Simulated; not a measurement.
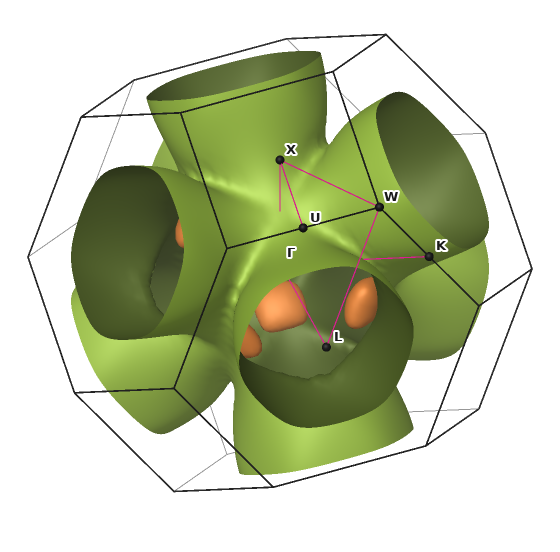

A computed Fermi surface in the first Brillouin zone. Each colour is one band. The brighter face of a sheet looks towards empty states.

Question: Which lattice has this zone with these labels?

Answer: Face-centred cubic.

Question: What do the sheets look like?

Answer: The green sheet: a sheet that is open in all directions, neither an electron nor a hole pocket (the band is filled at Γ and L and empty at X and W). The orange sheet: six electron pockets on the Γ–X line (each 0.12 % of the zone).

The surface was computed for VH2 (space group Fm-3m, No. 225); other compounds with the same structure and electron count can look alike.

All numbers here come from DFT PBE, spin-orbit coupling, plane waves, PAW; levels and slopes on a dense k mesh at the converged density. Non-magnetic. With an inversion centre and no moment every band is doubly degenerate; a pair is shown and named once. k mesh for the levels: 28×28×28. Unrelaxed database geometry (residual pressure −7 GPa).

Necks and pockets thinner than about two mesh steps aren't resolved, so separate pockets may in truth be joined.

The run behind this (3 atoms in its input) needed 18 s on one thread of AMD EPYC 9R45 (Zen 5), with a peak memory of 0.61 GiB. Command: `dft run input.yaml --threads 1 --pin off --max-ram 3072MiB --backend cpu --events-out ev --progress --plain --runs-dir out`. The host was shared, so the time is rough. The program was a development build.
